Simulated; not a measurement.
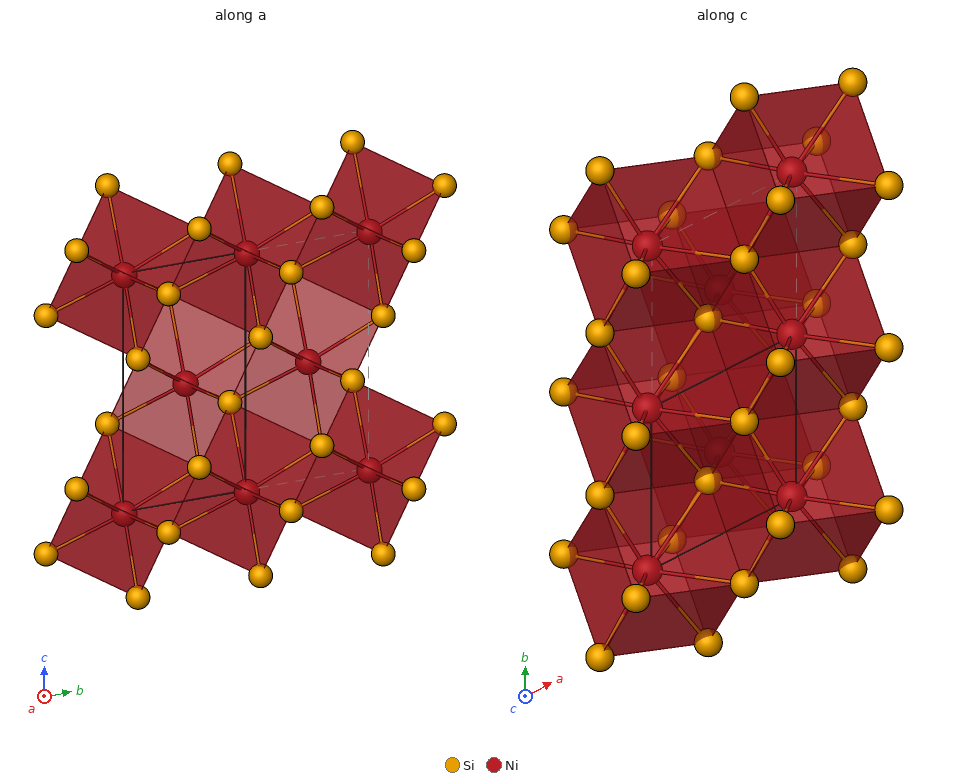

Structure drawing (polyhedral), viewed along the a axis and along the c axis. The simulation cell (solid box) is repeated to 1×2×1 cells. Some neighbours outside the box are added.

Input deck:
```yaml
crystal:
  lattice:
    - [0.0, -2.6957048553, -2.6957048553]
    - [-2.6957048553, 0.0, -2.6957048553]
    - [2.6957048553, 2.6957048553, -5.3914097106]
  atoms:
    - { symbol: Si, position: [0.1404577906, 0.1207254391, 0.6295933184] }
    - { symbol: Si, position: [0.6404577906, 0.6207254391, 0.1295933184] }
    - { symbol: Si, position: [0.3904577906, 0.3707254391, 0.8795933184] }
    - { symbol: Si, position: [0.8904577906, 0.8707254391, 0.3795933184] }
    - { symbol: Ni, position: [0.4690844188, 0.5085491219, 0.4908133633] }
    - { symbol: Ni, position: [-0.0309155812, 1.0085491219, -0.0091866367] }
basis:
  ecutwfc: 420
kpoints:
  mp_grid: { grid: [12, 12, 10] }
hamiltonian:
  xc: pbesol
scf:
  occupations: { method: gaussian, width: 0.15 }
output:
  forces: true
  stress: true
  eigenvalues: true
```
Run as:
```sh
dft run input.yaml --threads 2 --pin off --max-ram 5120MiB --backend cpu --events-out ev --progress --plain --runs-dir out
```

The numbers come from an electronic-structure code, DFT PBEsol, scalar-relativistic, plane waves, PAW, using a basis cut at 420 eV, 12×12×10 k-points, Gaussian smearing of 0.15 eV, no spin polarisation (a spin-restricted run, not always the ground state).

How large a gap does the method give, if there is one?

Answer. No gap: in this calculation bands cross the Fermi level.

What pressure does the calculation give for this cell?

Answer. The computed pressure is 2.7 GPa (compressed: it would expand). The stress isn't hydrostatic: its largest component is 3.2 GPa in size.

The initial geometry was a structure as deposited in the Crystallography Open Database. The cell was then strained or its atoms displaced on purpose. A calculation with the program used it as input.

At this level of theory the run's own cell isn't at rest (forces up to 2.2 eV/Å), so its distances can differ from those at equilibrium, the more so the softer the solid.

Time and hardware: the PBEsol single point behind this (6 atoms in its input) took 38 s of wall time on 2 threads of Intel Xeon 6975P-C (Granite Rapids), with a peak memory of 1.5 GiB. The host was shared with other jobs. The program was a development build.
